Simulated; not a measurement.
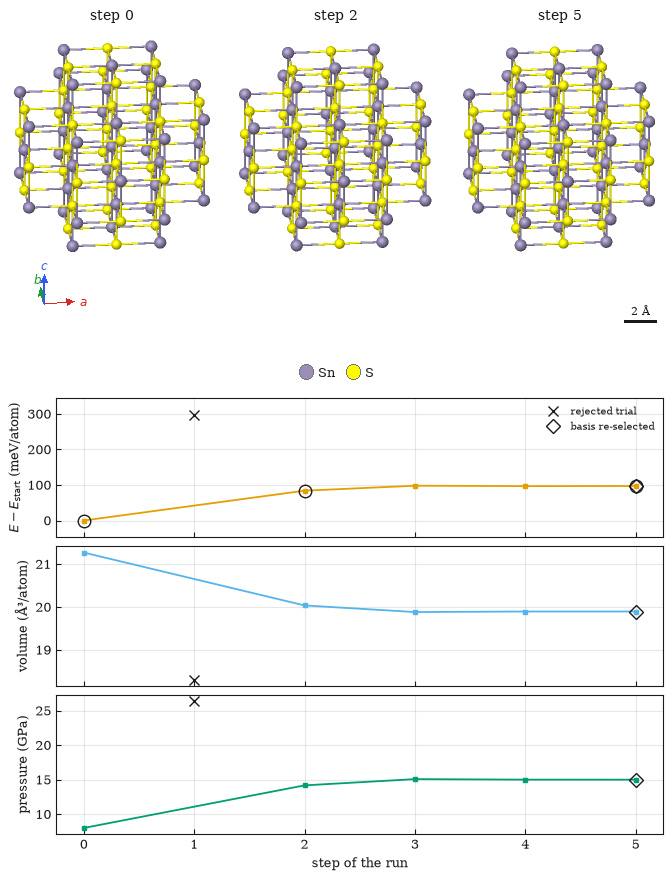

Frames of a relaxation of a crystal of SnS (set up in Fm-3m), marked on the history of the run. Style: ball-and-stick. Shown: the conventional cell (4 times the calculation's cell), from a free direction. Lengths and directions refer to the drawn axes.

Case: relaxed at 15 GPa.

These are results of an electronic-structure code, DFT PBEsol, scalar-relativistic, plane waves, PAW, not measurements.

Input file:
```yaml
crystal:
  lattice:
    - [0.0, 2.770639135, 2.770639135]
    - [2.770639135, 0.0, 2.770639135]
    - [2.770639135, 2.770639135, 0.0]
  atoms:
    - { symbol: Sn, position: [0.5, 0.5, 0.5] }
    - { symbol: S, position: [0.0, 0.0, 0.0] }
basis:
  ecutwfc: 420
kpoints:
  mp_grid: { grid: [8, 8, 8] }
hamiltonian:
  xc: pbesol
scf:
  occupations: { method: fixed }
output:
  forces: true
  stress: true
  eigenvalues: true
relax:
  adjacent_minimum: "off"
  f_tol: 0.001
  max_steps: 60
  cell: { stress_tol: 0.02, p_target: 15.0 }
```

Launched with:
```bash
dft run input.yaml --threads 1 --pin off --max-ram 3072MiB --backend cpu --events-out ev --progress --plain --runs-dir out
```

> What happens along the run?

The atoms keep their places relative to the cell (all moves are under 0.005 Å). Cell: a = b = c 5.541 → 5.419 Å (−2.2 %). Volume −6.5 %. Near-neighbour distances that change, for instance: Sn1–S2 2.771 → 2.710 Å. The space group stays Fm-3m (No. 225). After 3 accepted moves (5 points after the start) the energy has risen by 97.1 meV per atom. With the target pressure of 15 GPa, the enthalpy E + pV changes by −31.6 meV per atom. All forces vanish by symmetry, so only the cell relaxes. The pressure goes from 8.00 to 15.00 GPa. The line search rejected the trial step at point 1 of the run. At 1 point the geometry stayed and the basis and grid were re-selected for the new cell (energy shift of 0.3 meV per atom at most each time). From step 0 to 2: volume −5.8 %, energy +83.9 meV per atom. From step 2 to 5: volume −0.7 %, energy +13.2 meV per atom.

```
step  E − E(0), meV/atom  pressure, GPa  volume, Å³/atom                      note
   0                0.00           8.00           21.269                          
   1              297.84          26.40           18.307                  rejected
   2               83.88          14.17           20.036                          
   3               97.95          15.08           19.881                          
   4               96.76          15.00           19.894                          
   5               97.11          15.00           19.894  same geometry, new basis
```

Run time: the PBEsol cell relaxation behind this (2 atoms in its input) needed 9.1 s on one thread of Arm Neoverse V2, with a peak memory of 0.3 GiB. The host was shared, and the program was a development build.
